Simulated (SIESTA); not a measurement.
## A series of single points on BaTiO$_{3}$

System: BaTiO$_{3}$ (5 atoms in the cell).
Method: Kohn-Sham DFT of a periodic cell, PBEsol, PseudoDojo 0.4 standard, converted to PSML, no spin polarisation (SIESTA 5.4.2).

The 7 runs differ only in the geometry, by an even scaling of the cell at fixed fractional positions. The structure derives from an entry of the Crystallography Open Database.

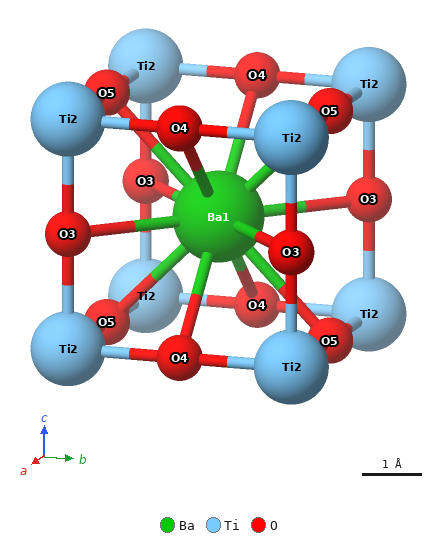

Figure 1. The structure of run 4 (ball-and-stick view of the cell of the calculation, seen slightly off an axis; atoms are numbered from 1 in the order of the input). An atom can appear more than once, as a periodic image.

## Input of run 4
```
SystemName                      BaTiO3
SystemLabel                     BaTiO3
NumberOfSpecies                 3
NumberOfAtoms                   5
%block ChemicalSpeciesLabel
  1  56 Ba
  2  22 Ti
  3   8 O
%endblock ChemicalSpeciesLabel

LatticeConstant                 1.0 Ang
%block LatticeVectors
     4.0060000000     0.0000000000     0.0000000000
     0.0000000000     4.0060000000     0.0000000000
     0.0000000000     0.0000000000     4.0060000000
%endblock LatticeVectors
AtomicCoordinatesFormat         Fractional
%block AtomicCoordinatesAndAtomicSpecies
     0.5000000000     0.5000000000     0.5000000000  1  Ba
     0.0000000000     0.0000000000     0.0000000000  2  Ti
     0.0000000000     0.0000000000     0.5000000000  3  O
     0.0000000000     0.5000000000     0.0000000000  3  O
     0.5000000000     0.0000000000     0.0000000000  3  O
%endblock AtomicCoordinatesAndAtomicSpecies

%block kgrid.MonkhorstPack
    5   0   0  0.0
    0   5   0  0.0
    0   0   5  0.0
%endblock kgrid.MonkhorstPack
XC.Functional                   GGA
XC.Authors                      PBEsol
PAO.BasisSize                   DZP
PAO.EnergyShift                 0.003 Ry
Mesh.Cutoff                     800 Ry
OccupationFunction              FD
ElectronicTemperature           0.05 eV
MaxSCFIterations                120
SCF.MustConverge                false
SCF.Mixer.Method                Pulay
SCF.Mixer.Weight                0.25
SCF.Mixer.History               8
SCF.DM.Tolerance                5.0e-05
SCF.H.Tolerance                 1.0e-03 eV
WriteForces                     true
Charge.Mulliken                 end
%block PAO.Basis
  Ba 5
  n=5 0 2
    4.395 0.000
  n=6 0 2
    9.500 0.000
  n=5 1 2
    5.243 0.000
  n=6 1 1
    9.500
  n=5 2 1
    7.000
  Ti 5
  n=3 0 2
    3.151 0.000
  n=4 0 2
    8.703 0.000
  n=3 1 2
    3.568 0.000
  n=4 1 1
    8.703
  n=3 2 2
    6.267 0.000
%endblock PAO.Basis
```

Command:
```bash
siesta BaTiO3.fdf > BaTiO3.out 2>&1
```

Run 2 differs from it as follows:
```diff
-     4.0060000000     0.0000000000     0.0000000000
-     0.0000000000     4.0060000000     0.0000000000
-     0.0000000000     0.0000000000     4.0060000000
+     3.9518582279     0.0000000000     0.0000000000
+     0.0000000000     3.9518582279     0.0000000000
+     0.0000000000     0.0000000000     3.9518582279
```

## Results, with one run withheld

| run | volume per atom (Å³) | free energy per atom, from the lowest run given (meV) | pressure (GPa) | gap on the mesh (eV) |
| --- | --- | --- | --- | --- |
| 1 | 12.086 | 16.71 | 9.61 | 1.80 |
| 2 | 12.343 | ? | ? | ? |
| 3 | 12.601 | 0.00 | 1.10 | 1.78 |
| 4 | 12.858 | 1.14 | −2.42 | 1.76 |
| 5 | 13.115 | 7.63 | −5.64 | 1.72 |
| 6 | 13.372 | 19.04 | −8.45 | 1.68 |
| 7 | 13.629 | 34.62 | −10.95 | 1.64 |

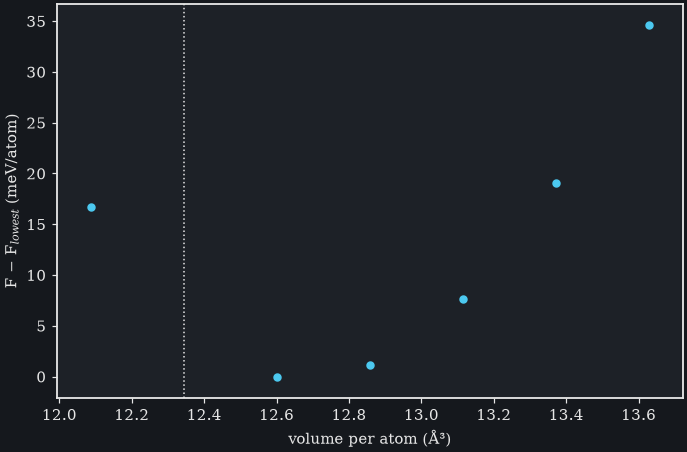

Figure 2. Free energy per atom of the runs given; the dotted line marks run 2.

Fit the runs given and predict run 2.

A cubic polynomial in V^(−2/3) (the Birch–Murnaghan form), fitted to the 6 runs given, misses them by at most 0.03 meV per atom. With x = V^(−2/3) − 0.18155 Å⁻², it reads F = 2.3862 − 2231.2 x + 4.6668e+05 x² + 9.1909e+05 x³ (meV per atom). At run 2 it gives 4.95 meV per atom, and the run itself gives 4.97. The slope of the fit gives a pressure −dF/dV of 5.13 GPa there, and the run prints 5.16 GPa. The fit has its minimum at 12.678 Å³ per atom, where V d²F/dV² gives 180 GPa: the bulk modulus at this level, since symmetry fixes the shape and the positions. The gap on the mesh goes, without turning, from 1.80 eV in run 1 to 1.64 eV in run 7; run 2 has 1.79 eV. These are gaps of this functional on this mesh, which can miss the band edges; they aren't the measured gap.

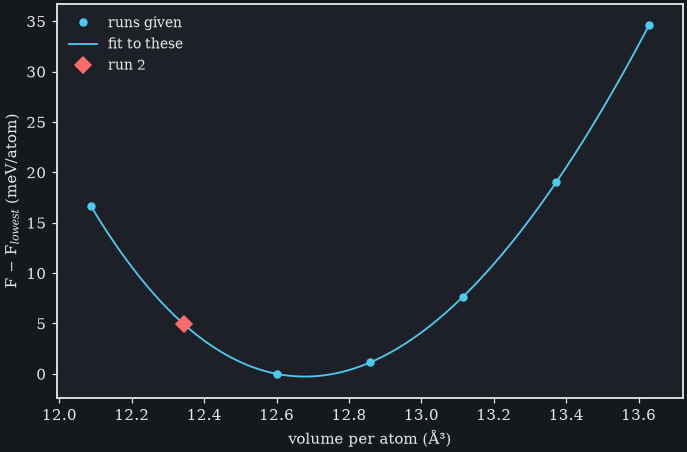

Figure 3. The fit and the withheld run.

## Some lines of the output (run 2)
```
[...]
outcell: Cell volume (Ang**3)        :     61.7169
stepf: Fermi-Dirac step function
siesta: Etot    =     -3718.825382
siesta: FreeEng =     -3718.825382
        iscf     Eharris(eV)        E_KS(eV)     FreeEng(eV)     dDmax    Ef(eV) dHmax(eV)
siesta: E_KS(eV) =            -3732.2045
siesta: E_KS - E_eggbox =     -3732.2045
siesta: Etot    =     -3732.204478
siesta: FreeEng =     -3732.204478
siesta:         Fermi =      -8.528261
siesta: Cell volume =         61.716895 Ang**3
    Orbital volume contribution        =           4.469982 eV
```

Notes: Points of doubt noted for this run: mulliken charges mean little with such far-reaching orbitals. With a small basis of atomic orbitals these values can differ much from converged plane-wave results.

Run times: 7 timed runs behind this (PBEsol single point; inputs of 5 atoms) took 1.7 to 2.2 min of wall time each (median 2 min), on one thread of Arm Neoverse V1. The hosts were shared, so the times are rough.
